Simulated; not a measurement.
# TePd (P6_3/mmc): notebook

One crystal, TePd, is run at these levels: PBE; tasks: single point.

All numbers are computed with an electronic-structure code; they aren't measurements. Logs are shortened: lines on timing, memory, paths and dates and some standing lists are left out, and cuts for length are marked.

## (1) The crystal as given

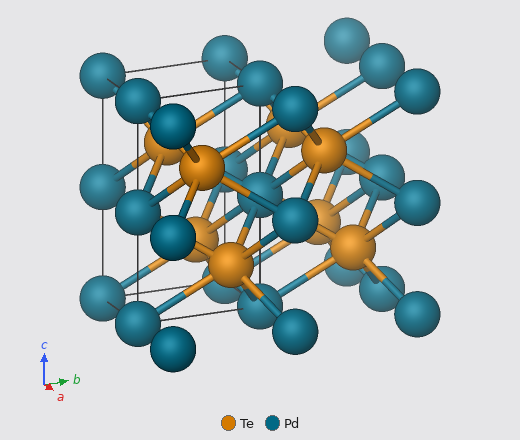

The structure, seen slightly off an axis (tellurium orange, palladium blue).

## (2) Single point, PBE

Contents of input.yaml:

```yaml
crystal:
  lattice:
    - [4.1521, 0.0, 0.0]
    - [-2.07605, 3.5958240791, 0.0]
    - [0.0, 0.0, 5.6719]
  atoms:
    - { symbol: Te, position: [0.6666666667, 0.3333333333, 0.75] }
    - { symbol: Te, position: [0.3333333333, 0.6666666667, 0.25] }
    - { symbol: Pd, position: [0.0, 0.0, 0.5] }
    - { symbol: Pd, position: [0.0, 0.0, 0.0] }
hamiltonian:
  xc: pbe
  pseudopotentials: { kind: paw }
kpoints:
  mp_grid: { grid: [7, 7, 5] }
scf:
  occupations: { method: gaussian, width: 0.021 }
output:
  forces: true
  stress: true
  eigenvalues: true
  write_density: true
  write_potential: true
  elf: true
  volumetric_format: npy
```

Potentials or basis: built-in PAW.

Run with:

```sh
dft run input.yaml --threads 2 --pin off --max-ram 5632MiB --backend cpu --events-out ev --progress --plain --runs-dir out
```

Log:

```text
Warning: RAYON_NUM_THREADS=2 ignored (pool sized by the plan → 2); use --threads N
Engine: dft, x86_64-unknown-linux-gnu
Pseudopotentials: kind: paw
Pseudopotential: Te, paw, valence charge 16, recommended cutoff 420 eV (normal), Te.paw
Pseudopotential: Pd, paw, valence charge 18, recommended cutoff 420 eV (normal), Pd.paw
Functional definition: PBE
  parameter kappa = 0.804
  parameter beta = 0.06672455060314922
  exchange = pbe_x(kappa = kappa, mu = beta*pi^2/3)
  correlation = pbe_c(beta = beta)
Crystal: 4 atoms, lattice volume = 84.683 Å³
Basis set: ecut = 420 eV, 1645 PW (Γ), exchange–correlation on 60×60×80 points (8 copies of the dense FFT grid, shifted against one another)
Bands: 41, of which v1, the nominal top of the filled ones, is band 34 counted from 1 (33 counted from 0)
Symmetry: 24 space group operations
Space group: P63/mmc (ITA 194), of the structure as read, at distance tolerance 4.4e-5 Å
k-points: 24 of 245
Non-local potential: Te, projectors of the file, l = 0: 2, l = 1: 2, l = 2: 2, l = 3: 2
Non-local potential: Pd, projectors of the file, l = 0: 2, l = 1: 2, l = 2: 2, l = 3: 1
PAW form: soft (Blöchl's): semilocal exchange-correlation on the pseudo side does not see the compensation charge
PAW one-centre angular grid: Te, 590 points (default); XC on 64 Gauss nodes
PAW one-centre angular grid: Pd, 590 points (default); XC on 64 Gauss nodes
Initial density: superposition of atomic densities (neutral atoms: chi_scale 0, normalization atom), corrected by the library's trained network
Initial wavefunctions: pseudopotential atomic-orbital guess
Functional: x = pbe(κ = 0.804, μ = 0.2195149727645171), c = pbe(β = 0.06672455060314922)
SCF iter   1: F=—  HF=-27906.968524 eV  |F-HF|=—  |Δ(HF+E_count)|=         —  Δρ=2.57e-3  dr2=5.30e-3  ethr=1.77e-3  ⟨swp⟩=6.9  Hψ=4033  notcnv=0
preconditioner: auto → LDOS  [insulator: Δε(μ)=0.161 eV  Ē_g=8.703 eV  σ=0.021 eV  W_gap=0.82  n_scr=22 (ndim 8)  ℏωp=22.8 eV  f_vac=0.021  D(μ)=4.52/eV (n_scr^D=40)  ε∞_Penn≈7.9  β→1.0]
SCF iter   2: F=—  HF=-27906.969180 eV  |F-HF|=—  |Δ(HF+E_count)|=   6.56e-4  Δρ=6.72e-4  dr2=4.64e-4  ethr=7.79e-6  ⟨swp⟩=2.0  Hψ=1690  notcnv=0  defer=50
SCF iter   3: F=—  HF=-27906.969152 eV  |F-HF|=—  |Δ(HF+E_count)|=   2.77e-5  Δρ=5.52e-4  dr2=2.78e-4  ethr=6.82e-7  ⟨swp⟩=2.0  Hψ=1703  notcnv=0  defer=50
SCF iter   4: F=—  HF=-27906.969095 eV  |F-HF|=—  |Δ(HF+E_count)|=   5.64e-5  Δρ=1.07e-4  dr2=1.06e-5  ethr=4.09e-7  ⟨swp⟩=2.0  Hψ=1252  notcnv=0  defer=50
SCF iter   5: F=—  HF=-27906.969090 eV  |F-HF|=—  |Δ(HF+E_count)|=   5.44e-6  Δρ=3.27e-5  dr2=7.61e-7  ethr=1.57e-8  ⟨swp⟩=3.0  Hψ=1782  notcnv=0  defer=50
SCF iter   6: F=-27906.969090 eV  HF=-27906.969090 eV  |F-HF|=5.65e-9  |Δ(HF+E_count)|=   6.82e-8  Δρ=7.00e-6  dr2=4.66e-8  ethr=1.47e-10  ⟨swp⟩=13.8  Hψ=7151  notcnv=0
SCF 1 converged in 6 iterations: F = -27906.969090 eV  dr2 = 4.66e-8
SCF converged after 6 iterations
Free energy (F): -27906.969090 eV
Harris-Foulkes:  -27906.969090 eV  (|F-HF|=5.65e-9)
Internal energy: -27906.968077 eV  (E = F + TS)
E sigma→0 (E₀):  -27906.968584 eV
Entropy (-TS):   -0.001013 eV (-0.253 meV/atom)
Fermi energy:    15.082537 eV
--- Per-component energies (eV) ---
  E_band       = -818.933370
  E_kinetic    = 1393.885674
  E_local      = -6527.775155  (includes V_loc(G=0)·N_el)
  E_nonlocal   = -184.669025
  E_hartree    = 3277.798352
  E_xc         = -587.792020
  E_vxc        = -634.150478  (∫ρ·V_xc dr)
  E_paw        = -16827.289764  (= ΣΔE_a)
  E_vpaw       = -1421.813974  (= ΣTr[D̂ρ^β])
  E_aug_tail   = 0.000066  (compensation charges beyond the density's cutoff)
  E_ewald      = -8451.126206
  E_smearing   = -0.001013  (= −TS)
  E_closure    = 0.000000  (closes the sum)
  Σ components = -27906.969090   (vs F -27906.969090, Δ=0.00e0)
--- Forces (eV/Å), atoms counted from 1 ---
  atom   1  Te    -0.00000000    -0.00000000     0.00000000
  atom   2  Te     0.00000000     0.00000000    -0.00000000
  atom   3  Pd     0.00000000    -0.00000000     0.00000000
  atom   4  Pd     0.00000000    -0.00000000     0.00000000
  max |Σ_I F_I| component: 3.47e-18 eV/Å
--- Stress (GPa, compression-positive) ---
        4.764836       0.000000      -0.000000
        0.000000       4.764836      -0.000000
       -0.000000      -0.000000       4.451969
  P = ⅓ Tr σ = 4.6605 GPa (46.605 kbar)
--- Band table (eV; the first three rows and the last of 24) ---
  k-point 0: bands = ["-69.6949", "-69.6826", "-35.5127", "-35.4647", "-35.4647", "-35.4491", "-35.4491", "-35.3513", "-22.5971", "-22.5971", "-22.5952", "-22.5952", "-22.5892", "-22.5892", "-22.5785", "-22.5781", "-22.5777", "-22.5777", "1.4942", "3.8723", "8.4587", "9.5280", "9.5280", "10.4726", "11.2860", "11.2860", "11.7443", "11.7443", "12.7807", "12.7807", "13.8838", "13.8838", "14.6795", "15.4696", "16.7552", "16.7552", "17.3542", "18.3467", "20.2096", "20.2096", "23.1151"]
  k-point 1: bands = ["-69.6937", "-69.6838", "-35.4974", "-35.4632", "-35.4632", "-35.4506", "-35.4506", "-35.3669", "-22.5970", "-22.5970", "-22.5956", "-22.5956", "-22.5879", "-22.5879", "-22.5787", "-22.5787", "-22.5785", "-22.5782", "1.6484", "3.5019", "9.0129", "9.6673", "9.6673", "10.6381", "11.3873", "11.3873", "11.3881", "11.3881", "12.4779", "12.4779", "14.1679", "14.4739", "14.4739", "14.5824", "16.6174", "16.6174", "17.8705", "19.0839", "20.2928", "20.2928", "22.3207"]
  k-point 2: bands = ["-69.6906", "-69.6868", "-35.4593", "-35.4593", "-35.4573", "-35.4545", "-35.4545", "-35.4074", "-22.5967", "-22.5967", "-22.5963", "-22.5963", "-22.5848", "-22.5848", "-22.5814", "-22.5814", "-22.5784", "-22.5782", "2.0940", "2.7685", "10.0720", "10.0720", "10.1813", "10.6930", "10.6930", "10.8690", "11.6679", "11.6679", "12.0600", "12.0600", "13.3246", "13.3358", "15.4065", "15.4065", "16.1720", "16.1720", "18.9448", "19.7527", "20.6068", "20.6068", "21.2801"]
  k-point 23: bands = ["-69.6906", "-69.6868", "-35.4608", "-35.4603", "-35.4571", "-35.4559", "-35.4555", "-35.4073", "-22.5957", "-22.5953", "-22.5949", "-22.5942", "-22.5861", "-22.5854", "-22.5849", "-22.5817", "-22.5753", "-22.5753", "3.1705", "3.2607", "9.0373", "9.1927", "9.7285", "10.2617", "10.6260", "10.9113", "11.6688", "11.9874", "12.0476", "12.2740", "12.5008", "12.6498", "13.0168", "13.3177", "16.3445", "16.9497", "19.9250", "20.0434", "20.8620", "21.2072", "22.5730"]
```

Wall time 1.4 s (2 threads of Intel Xeon 6975P-C (Granite Rapids), shared host); peak memory 0.43 GiB.

Results:

- Free energy: -27906.9691 eV
- Pressure: 4.7 GPa
- Band gap on the k mesh: none (metal or under the smearing width)

Stress tensor (GPa, compression positive):
```
4.76 0.00 0.00
0.00 4.76 0.00
0.00 0.00 4.45
```

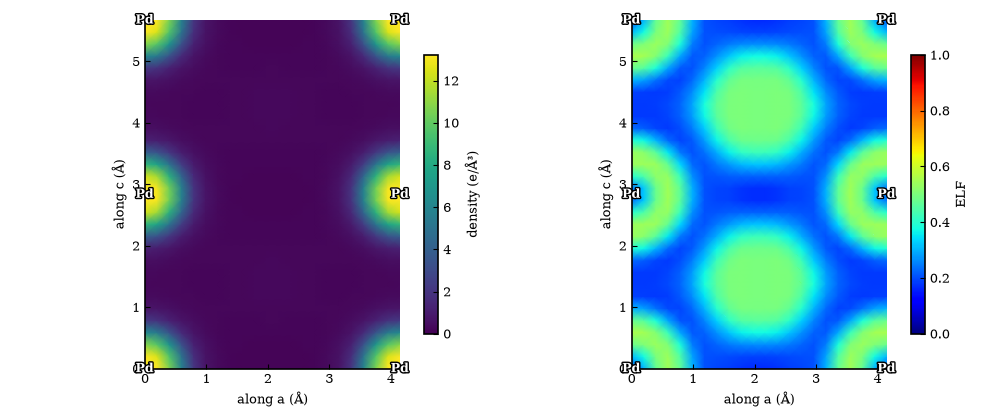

Density (left) and ELF (right) in the ac plane at y = 0.000 (fractional), which holds Pd. Only atoms in the plane are labelled. Both are smooth PAW fields of the valence electrons: close to the nuclei they are not physical.

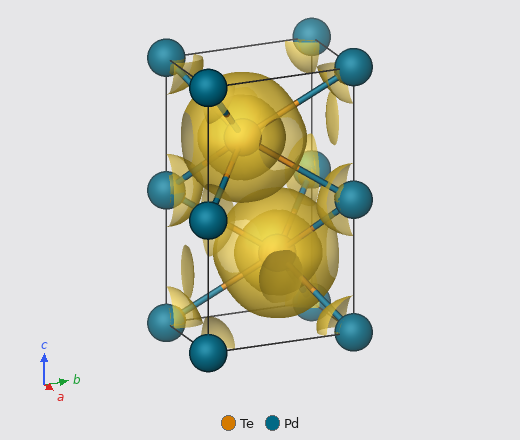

Surface of ELF = 0.48, just under the lower of the main maxima, in one cell; it is cut at the cell's faces.

Maxima of ELF: 0.55 beside Te, off the lines to its neighbours, 1.2 Å from Te; 0.54 on the Te–Pd line, 1.2 Å from Te.

The run has no spin-orbit coupling, so splittings on Te are missing.

## (3) Single point, PBE

Changes to input.yaml since step 2:

```diff
@@ -16,3 +16,3 @@
 scf:
-  occupations: { method: gaussian, width: 0.021 }
+  occupations: { method: gaussian, width: 0.022 }
 output:
@@ -21,5 +21 @@
   eigenvalues: true
-  write_density: true
-  write_potential: true
-  elf: true
-  volumetric_format: npy
```

Potentials or basis: built-in PAW.

Run with:

```sh
dft run input.yaml --threads 2 --pin off --max-ram 5632MiB --backend cpu --events-out ev --progress --plain --runs-dir out
```

Wall time 1.1 s (2 threads of Intel Xeon 6975P-C (Granite Rapids), shared host); peak memory 0.42 GiB.

It converged, with:

| Quantity | Value |
| --- | --- |
| Free energy | -27906.9691 eV |
| Pressure | 4.7 GPa |
| Band gap on the k mesh | none (metal or under the smearing width) |

Stress tensor (GPa, compression positive):
```
4.77 0.00 0.00
0.00 4.77 0.00
0.00 0.00 4.45
```

Levels at points of the mesh, in eV from the Fermi level:
| k point | band 31 | band 32 | band 33 | band 34 | band 35 | band 36 | band 37 | band 38 |
| --- | --- | --- | --- | --- | --- | --- | --- | --- |
| (0.00, 0.00, 0.00) | -1.20 | -1.20 | -0.40 | 0.39 | 1.67 | 1.67 | 2.27 | 3.27 |

## (4) Single point, PBE

Changes to input.yaml since step 3:

```diff
@@ -16,3 +16,3 @@
 scf:
-  occupations: { method: gaussian, width: 0.022 }
+  occupations: { method: gaussian, width: 0.023 }
 output:
```

Run with:

```sh
dft run input.yaml --threads 2 --pin off --max-ram 5632MiB --backend cpu --events-out ev --progress --plain --runs-dir out
```

It took 1.1 s on 2 threads of Intel Xeon 6975P-C (Granite Rapids), shared host; peak memory 0.42 GiB.

The run converged. Its results:

- Free energy: -27906.9692 eV
- Pressure: 4.7 GPa
- Band gap on the k mesh: none (metal or under the smearing width)

Stress tensor (GPa, compression positive):
```
4.77 0.00 0.00
0.00 4.77 0.00
0.00 0.00 4.45
```

Levels at points of the mesh, in eV from the Fermi level:
```
           k point  band 31  band 32  band 33  band 34  band 35  band 36  band 37  band 38
(0.00, 0.00, 0.00)    -1.20    -1.20    -0.40     0.39     1.67     1.67     2.27     3.27
```

The run has no spin-orbit coupling, so splittings on Te are missing.

## (5) The runs side by side

```csv
smearing,gap on the mesh (eV),pressure (GPa)
gaussian 0.021 eV,none,4.7
gaussian 0.022 eV,none,4.7
gaussian 0.023 eV,none,4.7
```

Alike in all rows: task single point; level PBE; potentials or basis built-in PAW; no spin polarisation; cell as given; k mesh 7 × 7 × 5; cutoff (eV) 420.

Every run on the cell as given and a fine mesh finds a metal.

Total energies depend on the potentials used, so only differences within one code and one set of settings carry meaning.
